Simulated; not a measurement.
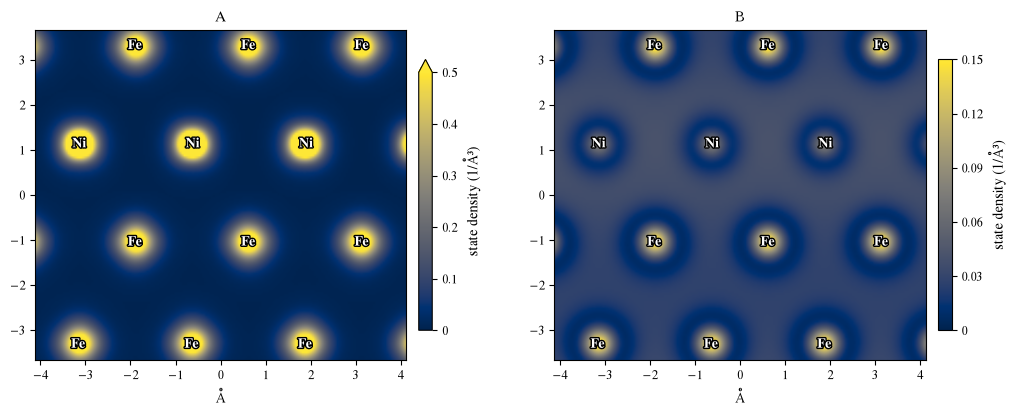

Fe2Ni: densities of the states in two energy windows, on the (101) plane of the conventional cell.

Space group P-3m1; the calculation finds a residual pressure of about −8 GPa at this fixed cell; spin-polarised. Net moment 5.8 μB in the 3-atom cell of the calculation; not all magnetic orders were tried. The cell comes from a database of computed structures, not from a measurement.

Level of theory: DFT PBEsol, scalar-relativistic, plane waves, PAW.

In a PAW calculation such maps are meaningful between the atoms, not at the nuclei.

Question: Match the panels to the energy ranges (zero at the Fermi level): −8.9 to −5.9 eV and −1.2 to 0.0 eV.

Answer: Panel A: −1.2 to 0.0 eV, the filled states just under the Fermi level, mainly Fe 3d (65 %) and Ni 3d (35 %).
Panel B: −8.9 to −5.9 eV, the lower third of the occupied valence band, mainly Fe 4s (60 %) and Ni 4s (35 %).
The characters are Löwdin shares on a minimal set of atomic orbitals.

The run took 17 s on 2 threads of Arm Neoverse N1, on a shared host, peak memory 0.55 GiB.
